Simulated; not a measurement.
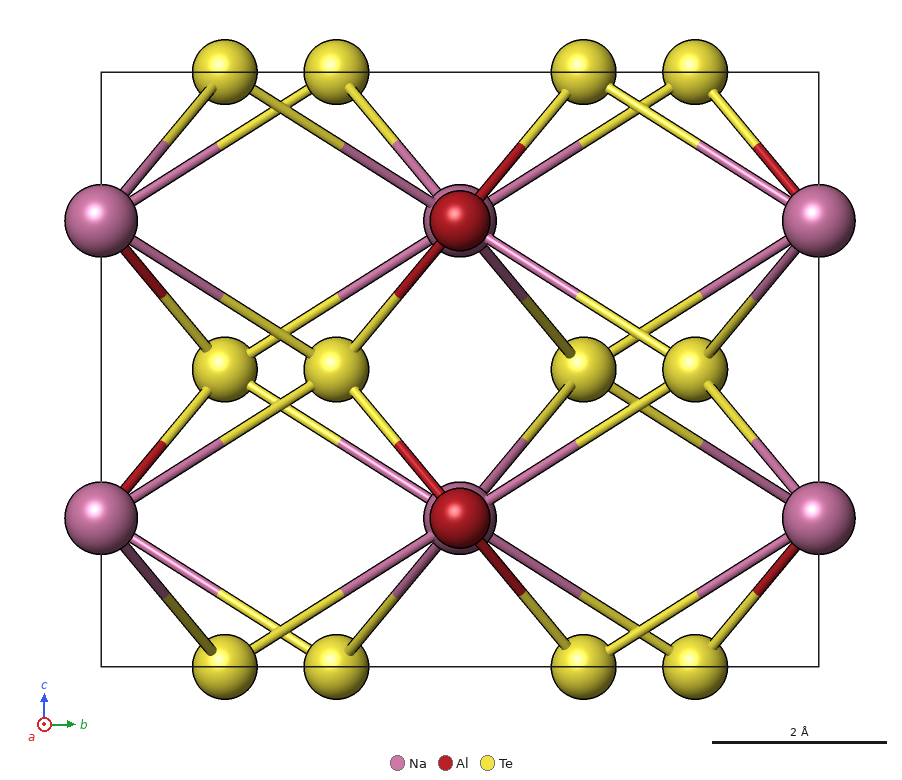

View along the a axis, drawn as a ball-and-stick model. Thin lines show the conventional unit cell, with boundary atoms drawn in all their periodic places.

Unit-cell dimensions: a = 8.264 Å, b = 8.264 Å, c = 6.851 Å, α = 90.00°, β = 90.00°, γ = 90.00°.

Bonding distances used: Al–Te up to 3.33 Å, Na–Te up to 3.95 Å (cut-off distances).

The composition is NaAlTe₂.

### Identify the Bravais lattice.

Body-centred tetragonal.

### Describe the coordination of Te.

Four Na and two Al (about 3.5 Å to Na, 2.6 Å to Al).

### In how many dimensions do the bonds extend?

With all bonds counted the structure is a three-dimensional framework. Leaving out the bonds to Na, what remains is AlTe2 chains along [001].

The cell started as a structure listed in the Materials Project. Earlier steps of the study may have refined or changed the cell and positions. It went into a calculation with the program.

The PBE single point behind this (8 atoms in its input) took 4.7 s of wall time on 4 threads of Arm Neoverse N1. Command: `dft run input.yaml --threads 4 --pin off --max-ram 5120MiB --backend cpu --events-out ev --progress --plain --runs-dir out`. The host was shared with other jobs. The program was a development build.
